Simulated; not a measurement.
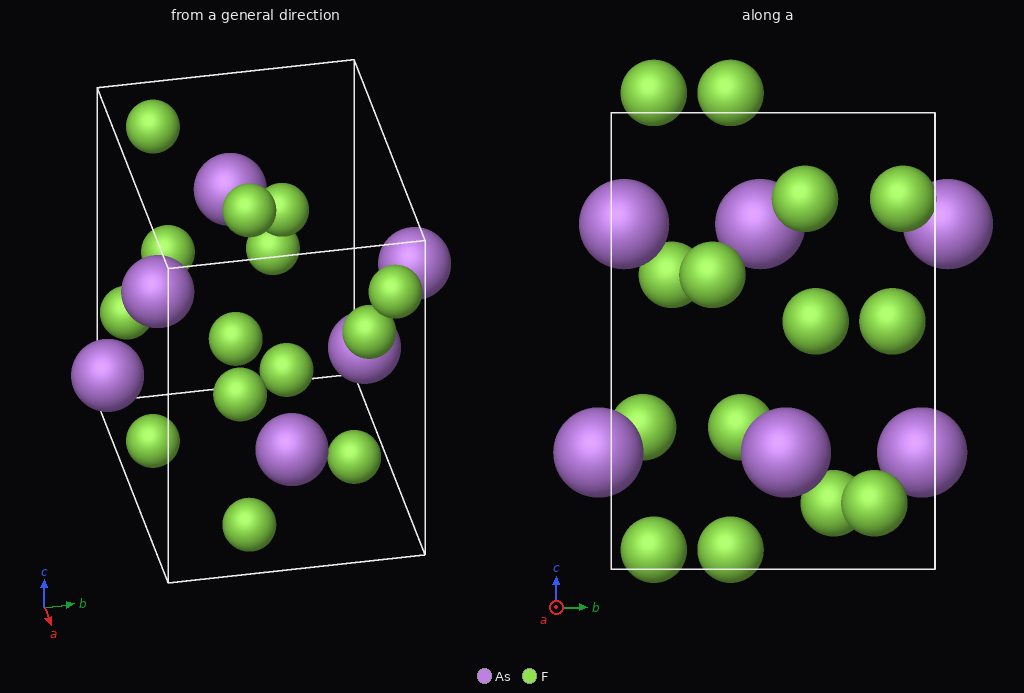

We look at a spheres-only model of the crystal from a general direction and along the a axis. Lines trace the edges of the conventional unit cell.

The cell is given by a = 6.76 Å, b = 5.07 Å, c = 7.15 Å, α = 90.00°, β = 90.00°, γ = 90.00°.

### What is the chemical formula?

AsF3. The cell holds 4 As, 12 F, counting shared atoms by their share.

### What space-group symmetry does the structure have?

Pna2_1 (No. 33), with As on 4a, F on 4a, F on 4a and F on 4a.

Source of the structure: a structure listed in the Materials Project. Earlier steps of the study may have refined or changed the cell and positions. It was run through an electronic-structure code as a DFT input.

At this level of theory the cell isn't at rest (compressed, at 4 GPa), so its distances can differ from those at equilibrium, the more so the softer the solid.

The run behind this (16 atoms in its input) took 60 s of wall time on one thread of Arm Neoverse V2. The host was shared, and the program was a development build.
